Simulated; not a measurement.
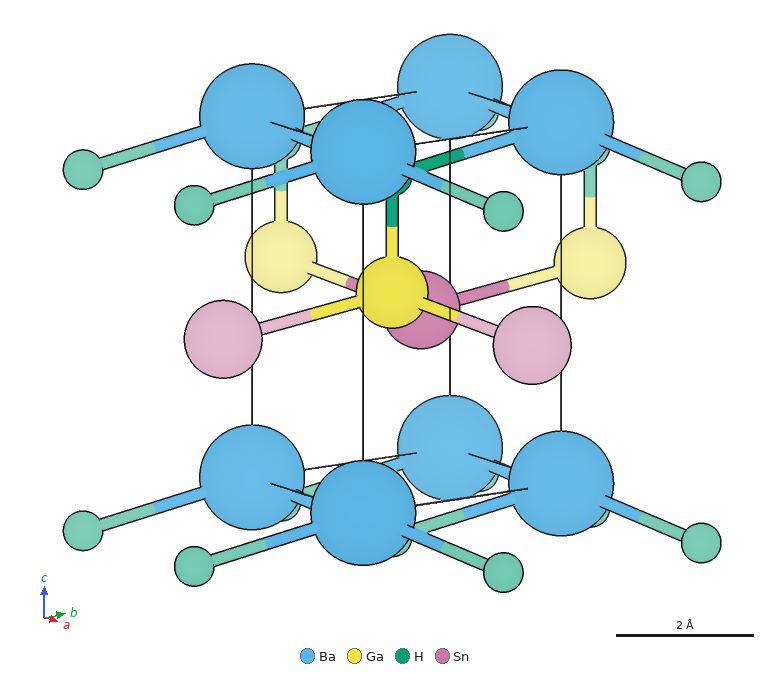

Shown here is a ball-and-stick view of the crystal, taken slightly off an axis. The edges of the simulation cell are marked. Outside the box, the atoms bonded to those within are drawn, in fainter colours.

```yaml
crystal:
  lattice:
    - [4.59435, 0.00000, 0.00000]
    - [-2.29718, 3.97882, 0.00000]
    - [0.00000, 0.00000, 5.33908]
  atoms:
    - { symbol: Ba, position: [0.00000, 0.00000, 0.00000] }
    - { symbol: Ga, position: [0.66670, 0.33330, 0.55090] }
    - { symbol: H, position: [0.66670, 0.33330, 0.87370] }
    - { symbol: Sn, position: [0.33330, 0.66670, 0.44240] }
```

Run with DFT, PAW plane waves, PBE and these settings: plane waves up to 420 eV, a 9×9×6 grid in reciprocal space, Fermi-Dirac smearing of 0.1 eV, no spin polarisation.

Q: What does a Bader analysis give?

A: Ba +1.25 e; Ga +0.04 e; Sn -0.74 e; H -0.54 e.

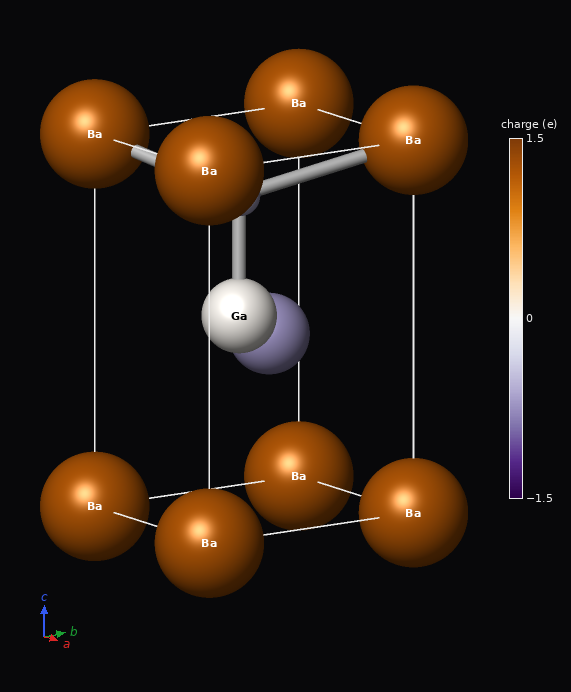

The atoms coloured by those charges.

The geometry is that of a structure as deposited in the Crystallography Open Database, scaled to 102.3 % of the listed volume, without relaxation. The program was used for an electronic-structure calculation on it.

Run time: the run behind this (4 atoms in its input) took 1.8 min on one thread (processor not recorded). The program was a development build.
